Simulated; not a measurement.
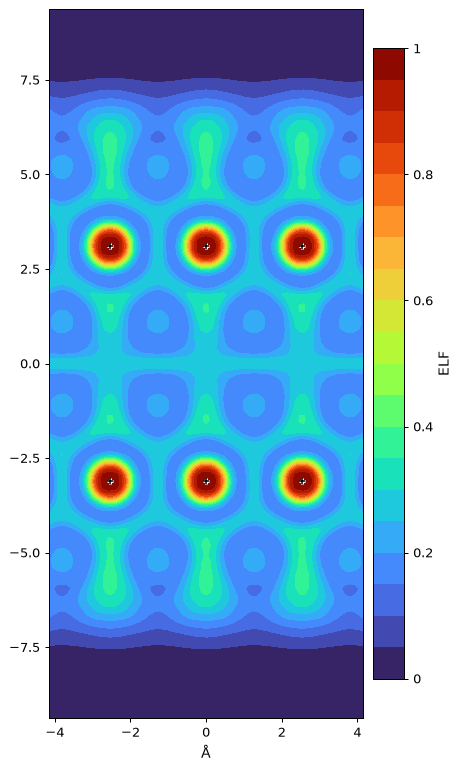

The electron localisation function on a plane through atoms (crosses mark nuclei in the plane).

Method: Kohn-Sham DFT of a periodic cell, PBE, built-in PAW.

Candidates:
A. Co (slab), a = 2.54 Å, b = 2.54 Å, c = 25.37 Å, α = 90.00°, β = 90.00°, γ = 120.00°. Not relaxed (largest force 1.0 eV/Å).
B. Ni, a = 2.77 Å, b = 2.77 Å, c = 2.77 Å, α = 90.00°, β = 90.00°, γ = 90.00°. Space group Im-3m; a cell that goes back to a database of computed crystals (as listed there, or changed since), not necessarily the ambient phase; computed pressure about 7 GPa in this cell; spin-polarised.

Which candidate gave the map?

Answer. Candidate A: Co on the (100) plane of the calculation cell, a cut from vacuum to vacuum, which holds Co. Co–Co (2.54 Å): the ELF is about 0.30 at the midpoint (no localised pair shows between them).

Of two timed runs behind this (PBE single point), the shorter took 1.5 s of wall time and the longer 8.1 s, on 2 to 4 threads of Arm Neoverse V1. The hosts were shared, so the times are rough. The program was a development build.
